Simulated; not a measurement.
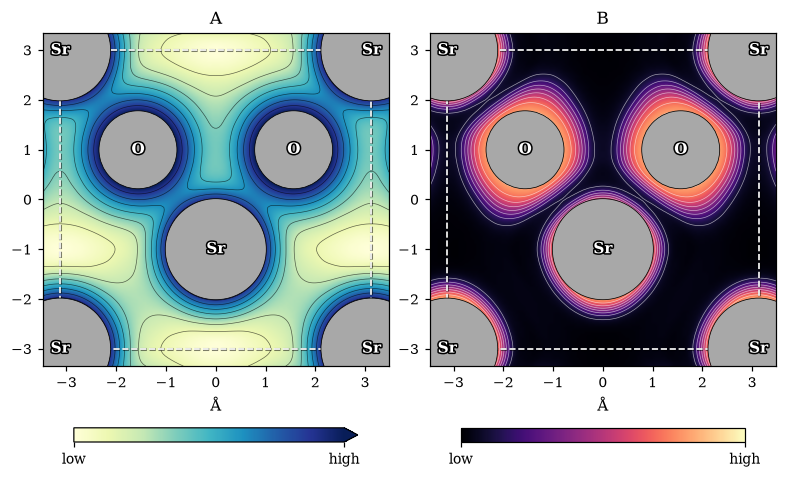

SrO: 2 fields on the (110) plane of the conventional cell, with unlabelled colour scales. Grey discs cover the atomic cores.

Space group P6₃/mmc; a cell that goes back to a database of computed crystals (as listed there, or changed since), not necessarily the ambient phase; started from the database structure prototype, which need not be the ambient phase; changed on purpose from its base cell (epitaxial xy strain -2.5%); computed pressure about 6 GPa in this cell.

Computed with DFT, PBE, plane waves, PAW.

```
Sr O
1.0
     3.45951    0.00000    0.00000
    -1.72976    2.99603    0.00000
     0.00000    0.00000    6.25443
Sr O
2 2
Direct
  0.33333 0.66667 0.25000
  0.66667 0.33333 0.75000
  0.00000 0.00000 0.00000
  0.00000 0.00000 0.50000
```

**The panels show electron localisation function and valence pseudo-density in some order. Assign them.**

Panel A: valence pseudo-density. Panel B: electron localisation function. From the grid: Sr–O (2.54 Å): ρ at the midpoint is about 0.25 e/Å³; the ELF is about 0.10 at the midpoint: an ionic contact with no shared pair.

The PBE single point behind this (4 atoms in its input) took 1.4 s (wall time) on 4 threads of Arm Neoverse V2, with a peak memory of 0.37 GiB. The command was `dft run input.yaml --threads 4 --pin off --max-ram 4608MiB --backend cpu --events-out ev --progress --plain --runs-dir out`. The host was shared, and the program was a development build.
